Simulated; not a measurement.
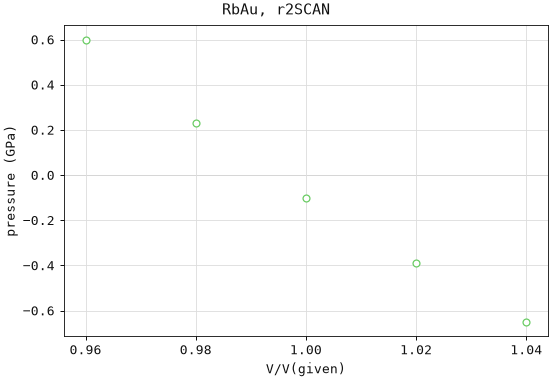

Computed with an electronic-structure code: periodic Kohn-Sham DFT of a crystal at fixed atoms, scaled to the stated factor times the given cell; pressure positive in compression. Level: r2SCAN, no spin-orbit coupling.

method all-electron LAPW; relativity scalar; k mesh 7×7×7; occupations Fermi–Dirac; smearing width 0.01 eV; basis error target 0.25 (meV/atom); nucleus Gaussian.

Cell as given: a = 4.105 Å, b = 4.105 Å, c = 4.105 Å, α = 90.00°, β = 90.00°, γ = 90.00°; 2 atoms.

**Figure.** Pressure against V/V(given) for RbAu, space group Pm-3m (No. 221).

V(given) is 34.58 Å³/atom.

The pressure falls from 0.600 GPa at V/V(given) 0.96 to −0.650 GPa at 1.04, and changes sign near 0.99. The volume at zero pressure from a fit of the pressures is 34.4 Å³/atom. The bulk modulus from that fit is 16 GPa.

Note: no spin-orbit coupling on heavy atoms.

Cost: 5 timed runs behind this (inputs of 2 atoms) took 11 to 24 s of wall time each (median 12 s), on one thread (processor not recorded). The program was a development build.
